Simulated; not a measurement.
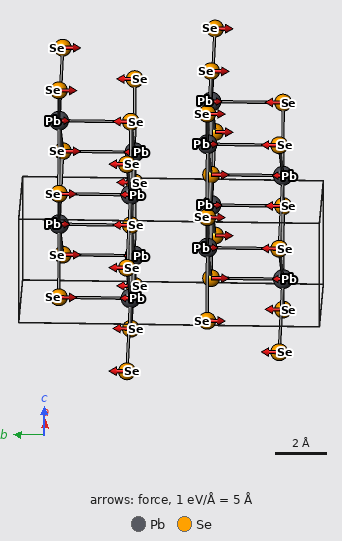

Starting geometry of a crystal of PbSe (built on the database structure type) with the computed forces as red arrows. A ball-and-stick model of the conventional cell (2 times the calculation's cell), repeated 1 × 1 × 2 with one cell outlined, seen from a free direction. Lengths and directions refer to the drawn axes.

Method: DFT, r2SCAN+rVV10, plane waves, PAW.

Input
```yaml
crystal:
  lattice:
    - [2.1246330523, -5.9378678918, 0.0]
    - [2.1246330523, 5.9378678918, 0.0]
    - [0.0, 0.0, 4.4480472559]
  atoms:
    - { symbol: Pb, position: [0.627696587, 0.372303413, 0.75] }
    - { symbol: Pb, position: [0.372303413, 0.627696587, 0.25] }
    - { symbol: Se, position: [0.866487854, 0.133512146, 0.75] }
    - { symbol: Se, position: [0.133512146, 0.866487854, 0.25] }
kpoints:
  mp_grid: { grid: [6, 6, 6] }
hamiltonian:
  xc: r2scan
  dispersion: rvv10
scf:
  occupations: { method: fermi_dirac, width: 0.02 }
relax:
  f_tol: 0.005
  cell: {}
```

Run as
```bash
dft run input.yaml --threads 2 --pin off --max-ram 2211MiB --backend cpu --events-out ev --progress --plain --runs-dir out
```

### What follows when this structure is relaxed?

It isn't relaxed: the largest force vector, on Se atoms, is 0.15 eV/Å. The atoms end up moving mostly along the starting forces (cosine between the two patterns 0.94). The energy falls by 1.9 meV per atom in 3 accepted moves (6 points after the start). The largest force component goes from 0.15 to 0.00094 eV/Å. The pressure goes from 0.13 to −0.02 GPa. The line search rejected the trial steps at points 1, 3 of the run, counted from 0. The SCF was repeated once at an unchanged geometry on a basis and grid sized afresh for the cell, which shifted the energy by less than 0.05 meV per atom at most. The largest moves relative to the cell, 0.046 Å, are those of Se3 and Se4. Se3 goes along +b. By element the largest moves are Se 0.046 Å, Pb 0.009 Å. Cell: a 4.249 → 4.275 Å (+0.6 %), b 11.876 → 11.994 Å (+1.0 %), c 4.448 → 4.433 Å (−0.3 %). Volume +1.3 %. Among the contacts that change: Pb1–Se3 2.836 → 2.809 Å, Pb1–Se4 3.077 → 3.081 Å. The space group stays Cmcm (No. 63).

Run time: the r2SCAN+rVV10 relaxation behind this (4 atoms in its input) took 2.3 min (wall time) on 2 threads of Arm Neoverse V1, with a peak memory of 1.1 GiB. The host was shared with other jobs. The program was a development build.
